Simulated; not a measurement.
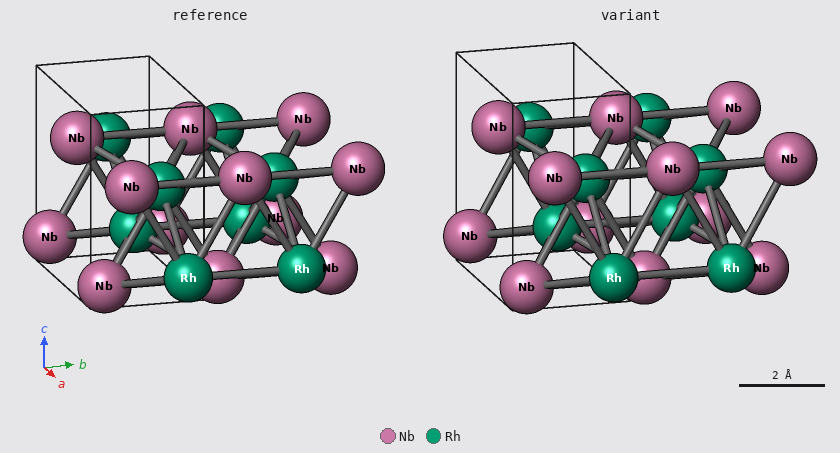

Left: a symmetric starting cell of NbRh. Right: the same structure after one change, at the same scale. Style: ball-and-stick. Shown: the cell of the calculation, repeated 2 × 2 × 1 with one cell outlined, slightly off an axis.

These are results of DFT PBEsol, scalar-relativistic, plane waves, PAW, not measurements. Set-up: plane-wave cutoff 420 eV; k-point mesh 10 × 14 × 10; occupations gaussian; smearing width 0.1 eV; no spin polarisation.

Q: What distinguishes the right structure from the left one?

A: The cell is strained by +6.6 % along c, +3.9 % along b, +3.3 % along a (volume +14.5 %) and atoms are displaced by 0.03 Å relative to the cell. No relaxation follows. The starting cell wasn't computed here and needn't be at equilibrium, so the pressure needn't be due to the change alone.

Q: And its effect?

A: The pressure is −23.2 GPa (not all of it need come from the change, since the unchanged cell can be under pressure at this level too). The principal stresses (compression positive) are −22.6 GPa along c, −23.2 GPa along a, −23.9 GPa along b. The largest forces, 0.69 eV/Å, act on 2 Nb atoms of the calculation's cell. The forces have little in common with the displacements (cosine −0.26). Near-neighbour distances before and after: Nb–Rh 2.747 → 2.850 to 2.962 Å, Rh–Rh 2.797 → 2.962 Å, Nb–Rh 2.827 → 2.940 Å, Nb–Nb 2.813 → 2.924 Å. The space group stays Pmma (No. 51).

Timing: the PBEsol single point behind this (4 atoms in its input) took 59 s (wall time) on one thread (processor not recorded). The program was a development build.
